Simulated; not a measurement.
**CdGa₁₅O₂₄ (charge −1): geometry relaxation (part 4 of 4)**

Continued. System: CdGa₁₅O₂₄ (defect cell, 40 atoms in the cell, total charge −1). Method: DFT PBE, scalar-relativistic, plane waves, PAW, no spin polarisation; cutoff 420 eV, 2×2×2 k-mesh, Gaussian smearing of 0.02 eV. The structure derives from a Materials Project entry. It belongs to a series of runs on one base structure; here: Cd_Ga, charge -1, atoms relaxed at the host's cell.

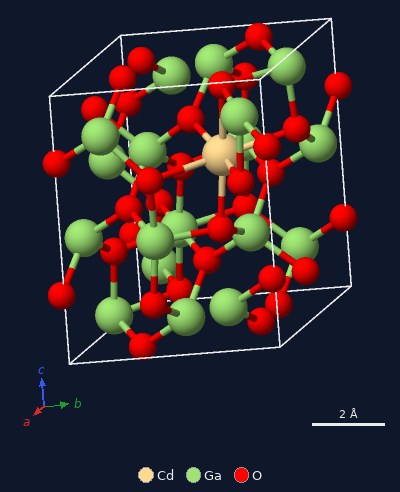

**Figure 1.** The geometry at step 5 of the log (ball-and-stick view of the cell of the calculation, seen slightly off an axis).

## Trajectory as extended XYZ, continued
```
40
Lattice="-4.8291 -1.5416 -5.7152 -6.2271 4.6249 -0.0062 1.3980 6.1665 -5.7089" Properties=species:S:1:pos:R:3:forces:R:3 step=5 energy=-78619.88058
Cd   -6.3485    6.1642   -7.4122    0.0055  -0.0002   0.0011
Ga   -6.3697    3.0619   -7.5221   -0.0005   0.0013  -0.0004
Ga   -1.5106    1.5373   -1.8200    0.0011  -0.0010  -0.0008
Ga   -6.3450    9.2753   -7.5199    0.0010  -0.0006   0.0001
Ga   -3.3126   -0.0019   -3.9220   -0.0012  -0.0003  -0.0010
Ga   -8.1102    7.7175   -9.6232   -0.0002  -0.0014  -0.0003
Ga   -3.3051    6.1701   -3.9287    0.0013   0.0016   0.0007
Ga   -3.2818    3.0721   -3.9191   -0.0011   0.0004  -0.0005
Ga   -6.2334    4.5790   -4.5314   -0.0008   0.0016   0.0044
Ga   -6.2472    1.5547   -4.5608    0.0001  -0.0007  -0.0009
Ga   -4.8508    4.6157  -10.2694    0.0005   0.0004   0.0007
Ga   -6.2279    7.7524   -4.5273    0.0000  -0.0004   0.0042
Ga   -3.4450    1.5424   -6.9054   -0.0017   0.0009   0.0013
Ga   -4.8058    4.6244   -1.1763    0.0006  -0.0002  -0.0002
Ga   -3.3237    7.7337   -6.8648    0.0006  -0.0027  -0.0004
Ga   -3.3342    4.6006   -6.8668    0.0009   0.0030  -0.0004
O    -4.2053    6.1748   -7.1387   -0.0024  -0.0003  -0.0006
O    -4.4184    3.1040   -7.1565    0.0012  -0.0027   0.0007
O    -5.8118    6.1531   -1.4941    0.0001   0.0006   0.0013
O    -5.7944    3.0687   -1.4453   -0.0011   0.0011   0.0003
O    -3.8716    6.1714   -9.9496   -0.0012  -0.0014   0.0006
O    -3.8120    3.1096   -9.9533   -0.0001  -0.0003  -0.0007
O    -5.2633    6.1626   -4.3525   -0.0016  -0.0011  -0.0018
O    -5.2098    3.0587   -4.2165   -0.0005   0.0018  -0.0006
O    -7.5907    4.6468   -3.2202    0.0001  -0.0009  -0.0005
O    -6.2117    7.8760   -9.0088   -0.0002   0.0003   0.0006
O    -6.2277    4.4606   -9.0141    0.0001  -0.0008  -0.0003
O    -1.3543    3.0624   -3.2075    0.0002   0.0004  -0.0002
O    -8.4456    6.1527   -8.3209   -0.0008   0.0002  -0.0013
O    -3.4808    4.5969   -2.5025   -0.0011  -0.0010   0.0006
O    -3.4202    1.5592   -2.5238    0.0007  -0.0001   0.0005
O    -2.0421    4.6389   -8.2266   -0.0011   0.0012   0.0006
O    -2.8602    7.7318   -5.0725    0.0005  -0.0001   0.0011
O    -2.9834    4.6029   -5.0588    0.0006  -0.0001   0.0002
O    -2.9519    1.5278   -5.1096   -0.0001  -0.0002  -0.0001
O    -9.2367    3.0988   -5.0964    0.0010   0.0013   0.0004
O    -0.4810    6.2025   -6.3510   -0.0011  -0.0002  -0.0023
O    -6.8698    7.9526   -6.2304    0.0006   0.0007  -0.0030
O    -6.8700    4.3795   -6.2300    0.0011  -0.0007  -0.0025
O    -6.6993    1.5041   -6.3573   -0.0012   0.0005  -0.0005
```

## Results in brief

```json
{"quantity": "outcome", "value": "converged"}
{"quantity": "electrons treated", "value": "360"}
{"quantity": "free energy", "value": "−78619.8806 eV"}
{"quantity": "Fermi energy", "value": "9.515 eV"}
{"quantity": "gap on the k-point mesh", "value": "2.76 eV"}
{"quantity": "final volume", "value": "438.55 Å³"}
{"quantity": "largest force (length of the vector) at the end", "value": "0.006 eV/Å"}
{"quantity": "hardware", "value": "8 threads of Arm Neoverse V2, 24 GiB of memory available, shared host"}
{"quantity": "wall time", "value": "51 s (CPU time 6.5 min)"}
{"quantity": "peak memory", "value": "2.1 GiB"}
```
